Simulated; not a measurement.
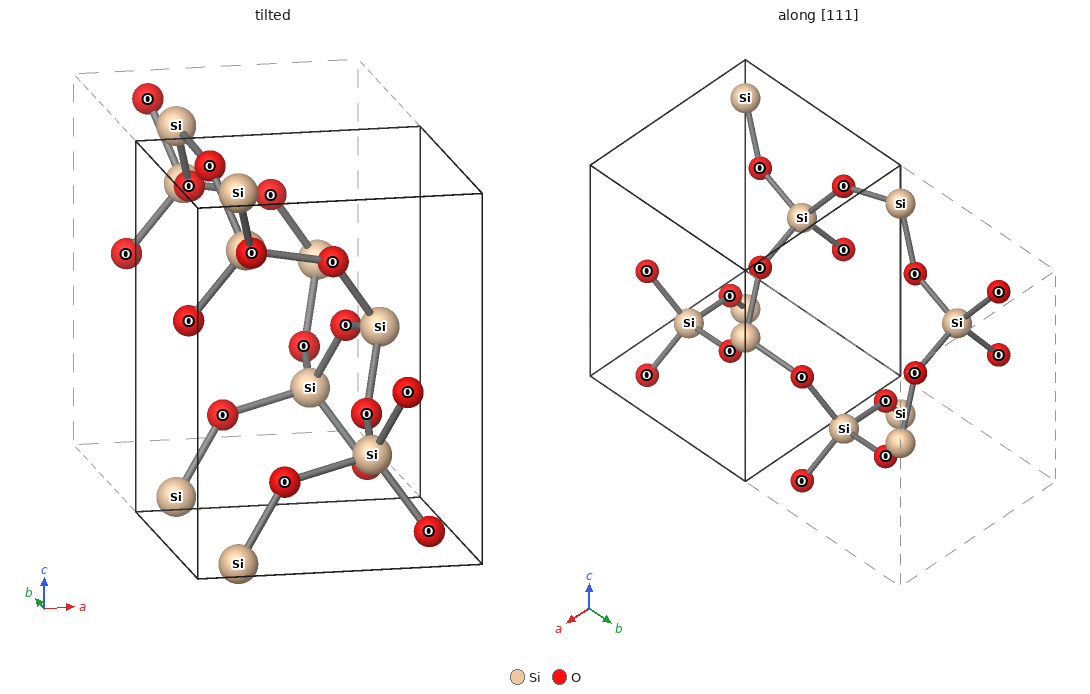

An orthographic ball-and-stick view of the structure, slightly off an axis and along [111]. One conventional unit cell is drawn solid; the view covers 1×2×1 cells. Cell: a = 4.933 Å, b = 4.933 Å, c = 6.465 Å, α = 90.00°, β = 90.00°, γ = 90.00°.

In words:

The solid is SiO$_{2}$. It belongs to space group P4_32_12 (No. 96) and has a primitive tetragonal lattice. Cell content: 4 Si, 8 O, that is 4 formula units. The neighbours of Si are four O in a tetrahedral arrangement at about 1.6 Å. O is coordinated by two Si in a bent arrangement at about 1.6 Å. The bonds build a three-dimensional framework.

The structure was taken from a structure as deposited in the Crystallography Open Database. Earlier steps of the study may have refined or changed the cell and positions. A calculation with the program used it as input.

At this level of theory the cell isn't at rest (compressed, at 4 GPa), so its distances can differ from those at equilibrium, the more so the softer the solid.

Cost: the run behind this (12 atoms in its input) needed 7.6 s of wall time on one thread of Intel Xeon Platinum 8375C (Ice Lake), with a peak memory of 0.42 GiB. The host was shared, so the time is rough. The program was a development build.
